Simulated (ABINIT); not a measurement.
## Si: G0W0 calculation (part 3 of 3)

The same run, continued: Si (2 atoms in the cell); Kohn-Sham DFT of a periodic cell, PBE, PseudoDojo NC SR PBE v0.4.1 standard, G0W0 (ABINIT 10.8.3); cutoff 489.81 eV, 6×6×6 k-mesh, fixed occupations. The structure derives from a Materials Project entry. The run did not end well.

Geometry of the input (Å; fractional positions):
```
0.0000  2.7219  2.7219
2.7219  0.0000  2.7219
2.7219  2.7219  0.0000
Si 0.5000  0.5000  0.5000
Si 0.7500  0.7500  0.7500
```

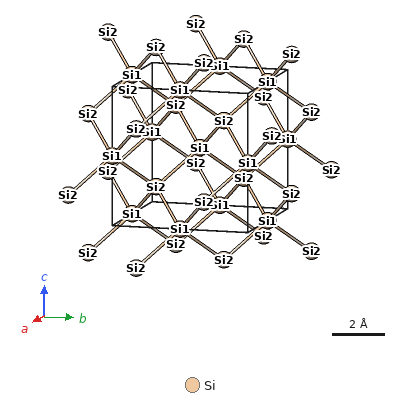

*The structure as given in the input (ball-and-stick view of the cell 4 times as large as that of the calculation, set on its symmetry axes, seen slightly off an axis; neighbours outside the cell are drawn fainter; atoms are numbered from 1 in the order of the input).*

**What the program printed, continued**
```
--------------------------------------------------------------------------------
  Average fulfillment of the sum rule on Im[epsilon] for q-point   11 :     93.81  [%]

--------------------------------------------------------------------------------
  q-point number 12        q = (-0.333333, 0.333333, 0.000000) [r.l.u.]
--------------------------------------------------------------------------------
  Average fulfillment of the sum rule on Im[epsilon] for q-point   12 :     93.79  [%]

--------------------------------------------------------------------------------
  q-point number 13        q = ( 0.500000, 0.500000, 0.000000) [r.l.u.]
--------------------------------------------------------------------------------
  Average fulfillment of the sum rule on Im[epsilon] for q-point   13 :     93.78  [%]

--------------------------------------------------------------------------------
  q-point number 14        q = ( 0.500000, 0.333333, 0.166667) [r.l.u.]
--------------------------------------------------------------------------------
  Average fulfillment of the sum rule on Im[epsilon] for q-point   14 :     93.87  [%]

--------------------------------------------------------------------------------
  q-point number 15        q = (-0.333333, 0.333333, 0.166667) [r.l.u.]
--------------------------------------------------------------------------------
  Average fulfillment of the sum rule on Im[epsilon] for q-point   15 :     93.79  [%]

--------------------------------------------------------------------------------
  q-point number 16        q = (-0.333333, 0.500000, 0.166667) [r.l.u.]
--------------------------------------------------------------------------------
  Average fulfillment of the sum rule on Im[epsilon] for q-point   16 :     93.78  [%]

================================================================================
== DATASET  4 ==================================================================

--- !DatasetInfo
iteration_state: {dtset: 4, }
dimensions: {natom: 2, nkpt: 16, mband: 170, nsppol: 1, nspinor: 1, nspden: 1, mpw: 1018, }
cutoff_energies: {ecut:  18.0, pawecutdg:  -1.0, }
electrons: {nelect:   8.00000000E+00, charge:   0.00000000E+00, occopt:   1.00000000E+00, tsmear:   1.00000000E-02, }
meta: {optdriver: 4, gwcalctyp: 0, }
...

 mkfilename : getwfk/=0, take file _WFK from output of DATASET   2.

 mkfilename : getscr/=0, take file _SCR from output of DATASET   3.

 Exchange-correlation functional for the present dataset will be:
  GGA: Perdew-Burke-Ernzerhof functional - ixc=11
  J.P.Perdew, K.Burke, M.Ernzerhof, PRL 77, 3865 (1996)

 SIGMA: Calculation of the GW corrections

 Based on a program developped by R.W. Godby, V. Olevano, G. Onida, and L. Reining.
 Incorporated in ABINIT by V. Olevano, G.-M. Rignanese, and M. Torrent.

 Real(R)+Recip(G) space primitive vectors, cartesian coordinates (Bohr,Bohr^-1):
 R(1)=  0.0000000  5.1435533  5.1435533  G(1)= -0.0972091  0.0972091  0.0972091
 R(2)=  5.1435533  0.0000000  5.1435533  G(2)=  0.0972091 -0.0972091  0.0972091
 R(3)=  5.1435533  5.1435533  0.0000000  G(3)=  0.0972091  0.0972091 -0.0972091
 Unit cell volume ucvol=  2.7215714E+02 bohr^3
 Angles (23,13,12)=  6.00000000E+01  6.00000000E+01  6.00000000E+01 degrees
--------------------------------------------------------------------------------

 ==== K-mesh for the wavefunctions ====
 Number of points in the irreducible wedge :    16
 Reduced coordinates and weights :

     1)     0.00000000E+00  0.00000000E+00  0.00000000E+00       0.00463
     2)     1.66666667E-01  0.00000000E+00  0.00000000E+00       0.03704
     3)     3.33333333E-01  0.00000000E+00  0.00000000E+00       0.03704
     4)     5.00000000E-01  0.00000000E+00  0.00000000E+00       0.01852
   [... 12 further points ...]

 Together with 48 symmetry operations and time-reversal symmetry
 yields   216 points in the full Brillouin Zone.

 ==== Q-mesh for screening function ====
 Number of points in the irreducible wedge :    16
 Reduced coordinates and weights :

     1)     0.00000000E+00  0.00000000E+00  0.00000000E+00       0.00463
```

**What the run reported**

```tsv
quantity	value
outcome	stopped at the time limit
space group (tolerance 0.01 Å)	Fd-3m (227)
electrons treated	8
gap on the k-point mesh	0.72 eV
wall time	40 min
peak memory	1.6 GiB
```

**Diagnosis**

The run was cut off by its time limit, so the output is incomplete. Also noted for this run: FFT mesh not compatible with symmetries. Wavefunction symmetrization should not be done in r-space!.

Hardware used: one thread of Arm Neoverse V1. The host was shared with other jobs.
